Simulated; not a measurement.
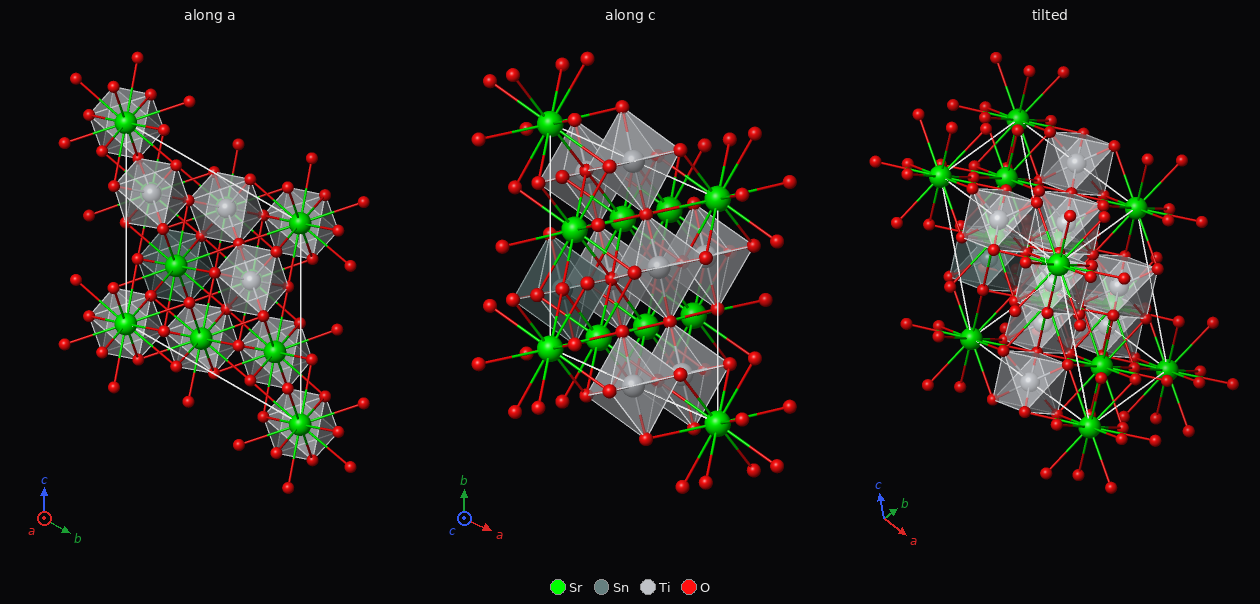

We look at a polyhedral model of the crystal along the a axis, along the c axis and slightly off an axis. The lines enclose the simulation cell; boundary atoms appear with their images. Some atoms of the next cells are drawn as well. Cell: a = 6.740 Å, b = 8.701 Å, c = 8.701 Å, α = 113.58°, β = 104.96°, γ = 104.96°.

The structure is one of Sr₇Ti₆SnO₂₁. The atoms follow space group R-3 (No. 148); the Bravais lattice is rhombohedral (trigonal R). In the cell are 7 Sr, 6 Ti, 1 Sn, 21 O, which makes 1 formula unit. The polyhedra are SnO6 octahedra and TiO6 octahedra; they share corners. About every Sr there are twelve O in a cuboctahedral arrangement at about 2.7 to 2.8 Å. Each Sn has six O in an octahedral arrangement at about 2.0 Å. Each Ti has six O in an octahedral arrangement at about 1.9 to 2.0 Å. By contacts within bonding range, the coordination numbers are O 6. The bonds build a three-dimensional framework.

Provenance: a structure listed in the Materials Project, repeated into a supercell with a point defect put in. The atoms were relaxed in a fixed cell with the program, DFT PBEsol, scalar-relativistic, plane waves, PAW.

Cost: a run of the PBEsol relaxation behind this (35 atoms in its input) took 40 s of wall time on 8 threads of Arm Neoverse V2, with a peak memory of 2.2 GiB. Launch command: `dft run input.yaml --threads 8 --pin off --max-ram 16384MiB --backend cpu --events-out ev --progress --plain --runs-dir out`. The host was shared with other jobs. The program was a development build.
